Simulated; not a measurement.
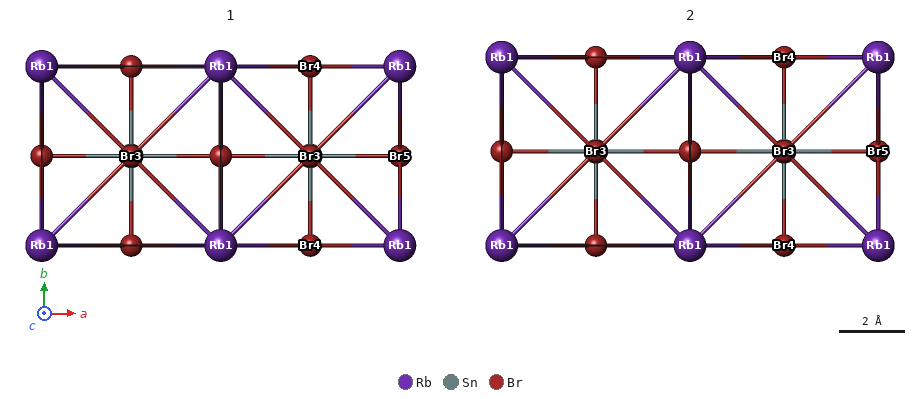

Two geometries of crystalline RbSnBr₃ (a generated structure, set up in Pm-3m), drawn at one scale. One is the start of a relaxation, the other its converged end. Style: ball-and-stick. Shown: the cell of the calculation, repeated 2 × 1 × 1 with one cell outlined, along the c axis.

All numbers below come from DFT PBE, scalar-relativistic, plane waves, PAW. (plane-wave cutoff 420 eV; k-point mesh 6 × 6 × 6; occupations gaussian; smearing width 0.1 eV; no spin polarisation; cell and atoms relaxed; force threshold 0.01 eV/Å; at most 60 steps)

> Which of the two is the end point?

Structure 2 is the relaxed one. Case: Cs → Rb, Ge → Sn on all its sites, cell and atoms relaxed. No atom moves by more than 0.005 Å relative to the cell. Cell: a = b = c 5.581 → 5.869 Å (+5.2 %). Volume +16.3 %. Some distances before and after: Br–Rb 3.946 → 4.150 Å, Br–Sn 2.791 → 2.934 Å. The space group stays Pm-3m (No. 221). The energy falls by 63.0 meV per atom in 3 accepted moves (4 points after the start). All forces vanish by symmetry, so only the cell relaxes. Pressure: 4.07 GPa at the start and 0.01 GPa at the end. At 1 point the geometry stayed and the basis and grid were re-selected for the new cell (energy shift of 0.4 meV per atom at most each time). The run took 60 s on 1 thread of Arm Neoverse N1 (shared host), peak memory 0.44 GiB.
